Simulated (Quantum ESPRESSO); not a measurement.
## Energy of CaO along an even scaling of the cell

System: CaO (Fm-3m, 2 atoms in the cell).
Method: Kohn-Sham DFT of a periodic cell, rev-vdW-DF2, PseudoDojo 0.4.1 SR PBE standard, no spin polarisation (Quantum ESPRESSO 7.5).

The 7 runs differ only in the geometry, by an even scaling of the cell at fixed fractional positions. The structure derives from a Materials Project entry.

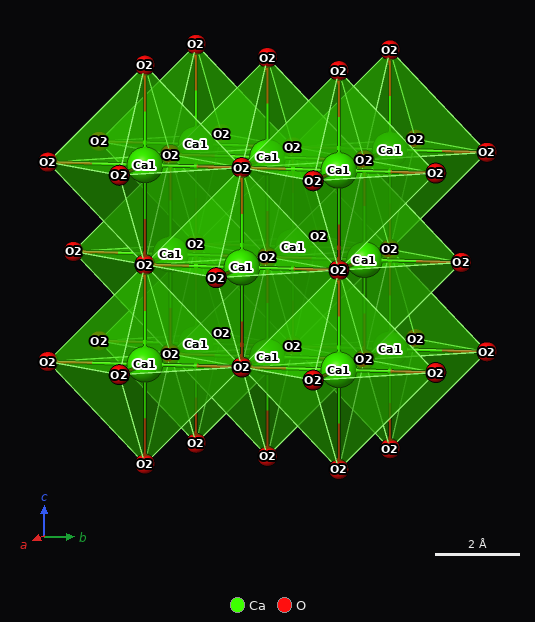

Figure 1. The structure of run 4 (polyhedral view of the cell 4 times as large as that of the calculation, set on its symmetry axes, seen slightly off an axis; polyhedra are completed across the faces of the cell; atoms are numbered from 1 in the order of the input).

**Input of run 4**
```
&CONTROL
  calculation = 'scf'
  prefix = 'pwscf'
  outdir = './tmp'
  pseudo_dir = './pseudo'
  tprnfor = .true.
  tstress = .true.
  disk_io = 'nowf'
/
&SYSTEM
  ibrav = 0
  nat = 2
  ntyp = 2
  ecutwfc = 84
  nbnd = 14
  input_dft = 'vdw-df2-b86r'
  occupations = 'smearing'
  smearing = 'fd'
  degauss = 0.00367493
/
&ELECTRONS
  conv_thr = 4d-10
  electron_maxstep = 120
  mixing_beta = 0.5
/
ATOMIC_SPECIES
Ca    40.0780 Ca.upf
O     15.9990 O.upf
CELL_PARAMETERS angstrom
   0.0000000000    2.4035556960    2.4035556960
   2.4035556960    0.0000000000    2.4035556960
   2.4035556960    2.4035556960    0.0000000000
ATOMIC_POSITIONS crystal
Ca     0.0000000000    0.0000000000    0.0000000000
O      0.5000000000    0.5000000000    0.5000000000
K_POINTS automatic
10 10 10 0 0 0
```

Command:
```bash
OMP_NUM_THREADS=1 pw.x -in pw.in > pw.out
```

Lattice vectors (Å) and fractional positions of run 4:
```
   0.000000    2.403556    2.403556
   2.403556    0.000000    2.403556
   2.403556    2.403556    0.000000
Ca  0.000000  0.000000  0.000000
O   0.500000  0.500000  0.500000
```

Run 3 differs from it as follows:
```diff
-   0.0000000000    2.4035556960    2.4035556960
-   2.4035556960    0.0000000000    2.4035556960
-   2.4035556960    2.4035556960    0.0000000000
+   0.0000000000    2.3874239637    2.3874239637
+   2.3874239637    0.0000000000    2.3874239637
+   2.3874239637    2.3874239637    0.0000000000
```

**Results, with one run withheld**

| run | volume per atom (Å³) | free energy per atom, from the lowest run given (meV) | pressure (GPa) | gap on the mesh (eV) |
| --- | --- | --- | --- | --- |
| 1 | 13.052 | 13.90 | 6.67 | 3.61 |
| 2 | 13.330 | 4.78 | 3.84 | 3.62 |
| 3 | 13.608 | ? | ? | ? |
| 4 | 13.886 | 0.00 | −0.97 | 3.63 |
| 5 | 14.163 | 3.43 | −3.01 | 3.64 |
| 6 | 14.441 | 10.22 | −4.84 | 3.64 |
| 7 | 14.719 | 20.02 | −6.48 | 3.64 |

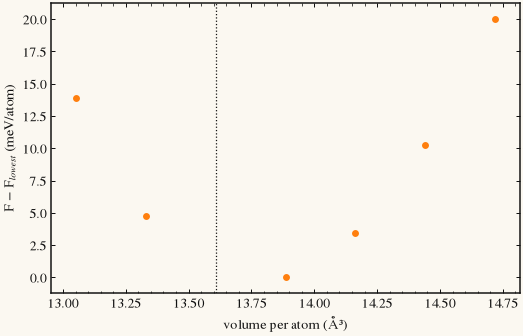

Figure 2. Free energy per atom of the runs given; the dotted line marks run 3.

Fit the runs given and predict run 3.

A cubic polynomial in V^(−2/3) (the Birch–Murnaghan form), fitted to the 6 runs given, misses them by under 0.01 meV per atom. With x = V^(−2/3) − 0.17289 Å⁻², it reads F = 0.1642 − 854.22 x + 3.5512e+05 x² + 3.8663e+05 x³ (meV per atom). At run 3 it gives 0.30 meV per atom, and the run itself gives 0.31. The slope of the fit gives a pressure −dF/dV of 1.33 GPa there, and the run prints 1.31 GPa. The fit has its minimum at 13.767 Å³ per atom, where V d²F/dV² gives 112 GPa: the bulk modulus at this level, since symmetry fixes the shape and the positions. The gap on the mesh goes, without turning, from 3.61 eV in run 1 to 3.64 eV in run 7; run 3 has 3.63 eV. These are gaps of this functional on this mesh, which can miss the band edges; they aren't the measured gap.

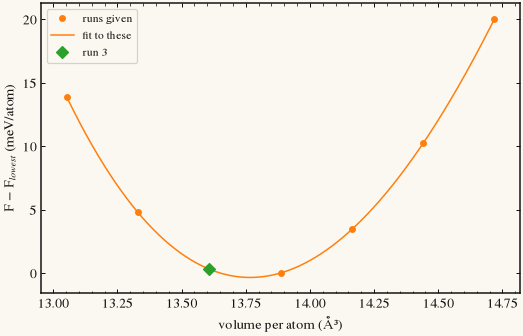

Figure 3. The fit and the withheld run.

**Some lines of the output (run 3)**
```
[...]
     total energy              =    -110.69734313 Ry
     total energy              =    -110.81306439 Ry
     total energy              =    -110.86576790 Ry
     total energy              =    -110.86681172 Ry
     total energy              =    -110.86685724 Ry
     total energy              =    -110.86686204 Ry
     total energy              =    -110.86686298 Ry
     total energy              =    -110.86686303 Ry
     total energy              =    -110.86686304 Ry
     the Fermi energy is     9.1949 ev
!    total energy              =    -110.86686304 Ry
     The total energy is F=E-TS. E is the sum of the following terms:
     Computing stress (Cartesian axis) and pressure
          total   stress  (Ry/bohr**3)                   (kbar)     P=       13.08
```

Notes: Also noted for this run: potentials made for another functional. Points of doubt noted for this run: potentials made for another functional.

Run times: 7 timed runs behind this (rev-vdW-DF2 single point; inputs of 2 atoms) took 87 to 91 s of wall time each (median 88 s), on one thread of Arm Neoverse V1. The hosts were shared with other jobs.
